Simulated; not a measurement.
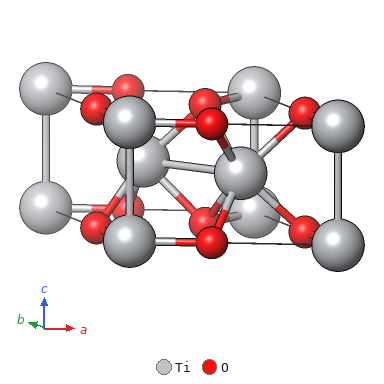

System: TiO, space group P-62m (No. 189). The picture shows the conventional cell.

The given structure:
```
CELL_PARAMETERS angstrom
4.97955 0.00000 0.00000
-2.48978 4.31242 0.00000
0.00000 0.00000 2.86600
ATOMIC_POSITIONS crystal
Ti 0.66667 0.33333 0.50000
Ti 0.33333 0.66667 0.50000
Ti 0.00000 0.00000 0.00000
O 0.60573 0.60573 0.00000
O 0.39427 0.00000 0.00000
O 0.00000 0.39427 0.00000
```

Calculation: third-order Birch-Murnaghan fit to density functional energies at scaled volumes of the given relaxed cell, shape and atoms relaxed at each volume; energies count from the fitted minimum; plane waves with PAW datasets, Γ-centred k mesh. Level: r2SCAN, no spin polarisation.

wave cutoff 500 eV; k mesh 9×9×12; occupations Gaussian; smearing width 0.1 eV.

Predict the energy above the minimum and pressure against volume. The volume takes the values 9.642, 9.950, 10.257, 10.565, 10.873 Å³/atom.

A third-order Birch–Murnaghan fit gives V0 = 10.26 Å³/atom, B0 = 233 GPa and B′ = 4.4. The energy above the minimum is 30.0 meV/atom at volume 9.642 Å³/atom and 24.2 meV/atom at 10.873 Å³/atom; the lowest computed point is at volume 10.257 Å³/atom (0.0 meV/atom), and no other minimum shows among the points. The pressure falls from 16.52 GPa at volume 9.642 Å³/atom to −11.95 GPa at 10.873 Å³/atom, and changes sign near 10.26 Å³/atom. The solid is metallic at every point.

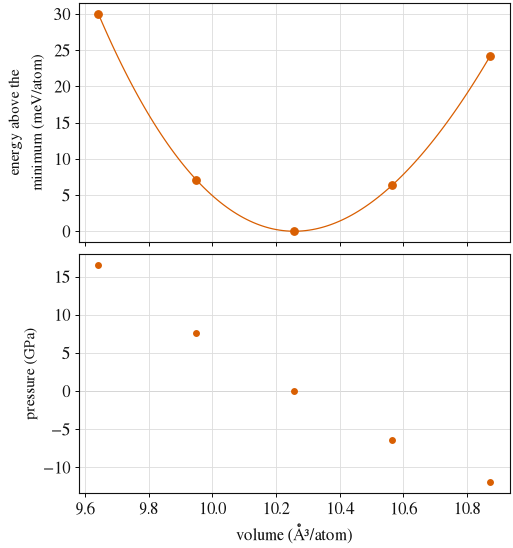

Keep in mind: no spin polarisation, a magnetic state may lie lower.

Wall times with 6 atoms in the input, where recorded: r2SCAN fixed-volume relaxation (4 runs), 2.1 to 2.5 min each; r2SCAN cell relaxation, 2.7 min. They ran on one thread of Intel Xeon Platinum 8259CL (Skylake/Cascade Lake). Launch command: `dft run input.yaml --threads 1 --pin off --max-ram 2560MiB --backend cpu --events-out ev --progress --plain --runs-dir out`. Each time covers all that its run computed. The hosts were shared, so the times are rough. The program was a development build.
